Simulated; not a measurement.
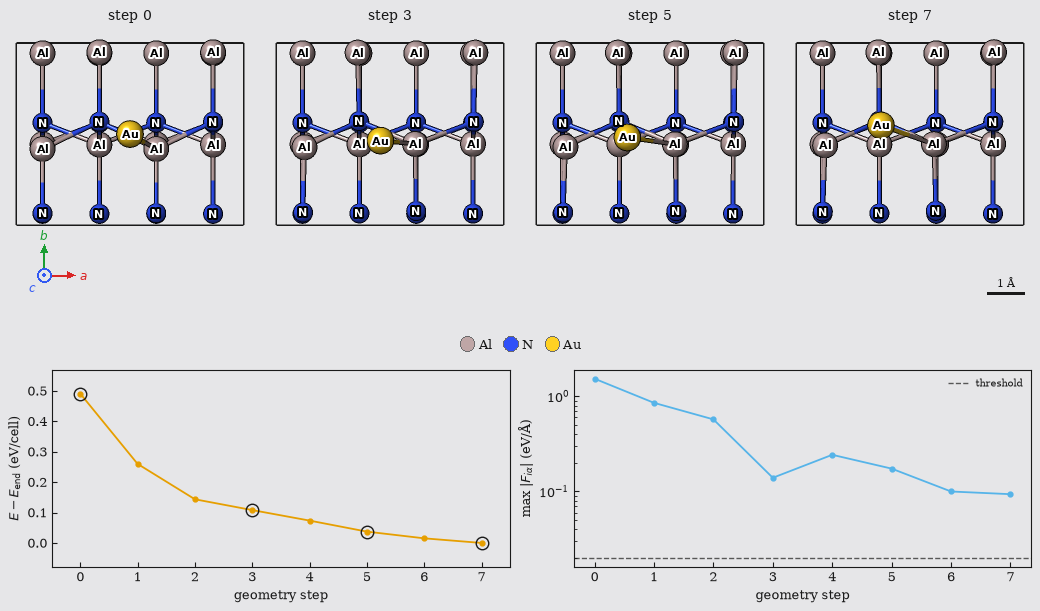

Frames of a constrained relaxation of a slab of composition Al12AuN12 (cut from the P6_3mc phase), marked on the history of the run. The picture is a ball-and-stick view of the cell of the calculation, outlined in the plane, without the vacuum (origin shifted), seen along the c axis.

Case: Au put near a bridge Al-N site. The slab is the (1 0 0) face of AlN with Au on it. 12 atoms are held fixed.

Theory: DFT PBE+D3(BJ), scalar-relativistic, plane waves, PAW.

Input file:
```yaml
crystal:
  lattice:
    - [6.2188310381, 0.0, 0.0]
    - [0.0, 4.97878456, 0.0]
    - [0.0, 0.0, 25.2832766044]
  atoms:
    - { symbol: Al, position: [0.5, 0.9984424904, 0.3361906027] }
    - { symbol: Al, position: [0.0, 0.9984424904, 0.3361906027] }
    - { symbol: "N", position: [0.5, 0.6165575096, 0.3361906027] }
    - { symbol: "N", position: [0.0, 0.6165575096, 0.3361906027] }
    - { symbol: Al, position: [0.75, 0.4984424904, 0.3716927632] }
    - { symbol: Al, position: [0.25, 0.4984424904, 0.3716927632] }
    - { symbol: "N", position: [0.75, 0.1165575096, 0.3716927632] }
    - { symbol: "N", position: [0.25, 0.1165575096, 0.3716927632] }
    - { symbol: Al, position: [0.75, 0.9984424904, 0.4426970842] }
    - { symbol: Al, position: [0.25, 0.9984424904, 0.4426970842] }
    - { symbol: "N", position: [0.75, 0.6165575096, 0.4426970842] }
    - { symbol: "N", position: [0.25, 0.6165575096, 0.4426970842] }
    - { symbol: Al, position: [0.0, 0.4965493858, 0.4763028423] }
    - { symbol: Al, position: [0.5, 0.4965493858, 0.4763028423] }
    - { symbol: "N", position: [0.0, 0.1161930133, 0.4771841548] }
    - { symbol: "N", position: [0.5, 0.1161930133, 0.4771841548] }
    - { symbol: Al, position: [0.0, 1.0043842864, 0.5518683905] }
    - { symbol: Al, position: [0.5, 1.0043842864, 0.5518683905] }
    - { symbol: "N", position: [0.0, 0.6226538857, 0.5492813063] }
    - { symbol: "N", position: [0.5, 0.6226538857, 0.5492813063] }
    - { symbol: Al, position: [0.25, 0.4727202212, 0.5743980599] }
    - { symbol: Al, position: [0.75, 0.4727202212, 0.5743980599] }
    - { symbol: "N", position: [0.25, 0.1199057879, 0.58287002] }
    - { symbol: "N", position: [0.75, 0.1199057879, 0.58287002] }
    - { symbol: Au, position: [0.1346481155, 0.5547168816, 0.670675095], spin: 1.0 }
basis:
  ecutwfc: 420
kpoints:
  mp_grid: { grid: [5, 6, 1] }
hamiltonian:
  xc: pbe
  dispersion: d3bj
scf:
  occupations: { method: gaussian, width: 0.05 }
output:
  forces: true
  eigenvalues: true
  populations: true
  write_density: true
  write_potential: true
  elf: true
  volumetric_format: npy
magnetization:
  spin_polarized: true
relax:
  adjacent_minimum: "off"
  f_tol: 0.02
  max_steps: 70
  constraints: [{ sites: [0, 1, 2, 3, 4, 5, 6, 7, 8, 9, 10, 11] }]
efield:
  axis: 3
  dipole_correction: true
  ramp_width: 0.04
```

Command:
```bash
dft run input.yaml --threads 4 --pin off --max-ram 10240MiB --backend cpu --events-out ev --progress --plain --runs-dir out
```

> Describe the path.

The run was cut off at its time limit before it had confirmed the relaxation, so the last structure need not be the relaxed one. The largest move is that of Au25, 0.85 Å at 76° to the normal (−c side). Largest moves by element: Au 0.85 Å, Al 0.24 Å, N 0.14 Å. The cell stays as it was. Near-neighbour distances that change, for instance: Al13–N19 1.949 → 1.861 Å, Al21–N23 1.770 → 1.827 Å, N20–Al22 1.838 → 1.894 Å, N20–Al21 1.838 → 1.881 Å. Bond angles that change, for instance: N20–Al21–Au25 119.9° → 136.9°, N23–Al21–Au25 92.5° → 104.8°, Al21–N19–Al22 115.5° → 105.2°. The energy falls by 0.491 eV per cell of the calculation in 7 geometry steps. The largest force component goes from 1.5 to 0.094 eV/Å. From step 0 to 3: Au25 moves most (0.32 Å), energy −0.383 eV per cell of the calculation. From step 3 to 5: Au25 moves most (0.39 Å), energy −70.8 meV per cell of the calculation. From step 5 to 7: Au25 moves most (0.38 Å), energy −37.2 meV per cell of the calculation.

| step | E − E(0), meV/atom | largest force component, eV/Å |
| --- | --- | --- |
| 0 | 0.00 | 1.5334 |
| 1 | -9.24 | 0.8547 |
| 2 | -13.89 | 0.5725 |
| 3 | -15.31 | 0.1392 |
| 4 | -16.69 | 0.2428 |
| 5 | -18.14 | 0.1737 |
| 6 | -19.02 | 0.0998 |
| 7 | -19.63 | 0.0935 |

Limits of the set-up: the periodic images lie only 5.0 Å apart, so the values are limited by the cell's size.

The PBE+D3(BJ) relaxation behind this (25 atoms in its input) was stopped at its time limit after 12 min of wall time on 4 threads of Intel Xeon Platinum 8488C (Sapphire Rapids), with a peak memory of 2.8 GiB. The host was shared, and the program was a development build.
